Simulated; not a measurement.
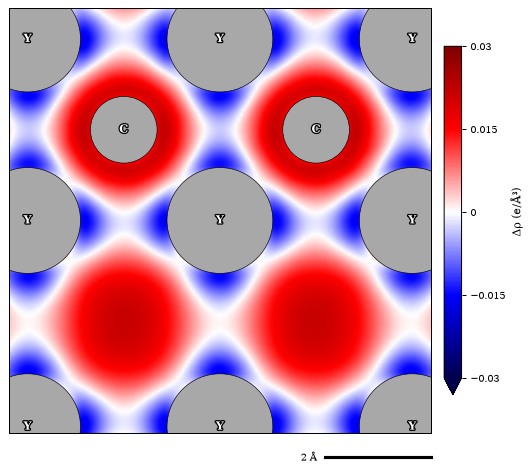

Y2C. Difference of the valence pseudo-densities of two functionals at the same geometry, on the (110) plane of the calculation cell: one of LDA and PBE0 less the other.

Both computed with an electronic-structure code (plane waves, PAW), on the same k-point mesh. Grey discs cover the atomic cores.

Which was subtracted from which, and what does the map show?

Answer. It is PBE0 less LDA. Against LDA, PBE0 gives less density around Y (−0.010 e/Å³ on average at 1.2 Å from the nucleus), more density around C (+0.021 e/Å³ on average at 0.8 Å from the nucleus), more density in the space between the atoms (+0.012 e/Å³ on average) and a change of +0.005 e/Å³ at the midpoint of Y–C.

Run times: of two timed runs behind this (inputs of 3 atoms), the shorter needed 2 s of wall time and the longer 41 s, on 2 threads of Arm Neoverse V2. The hosts were shared, and the program was a development build.
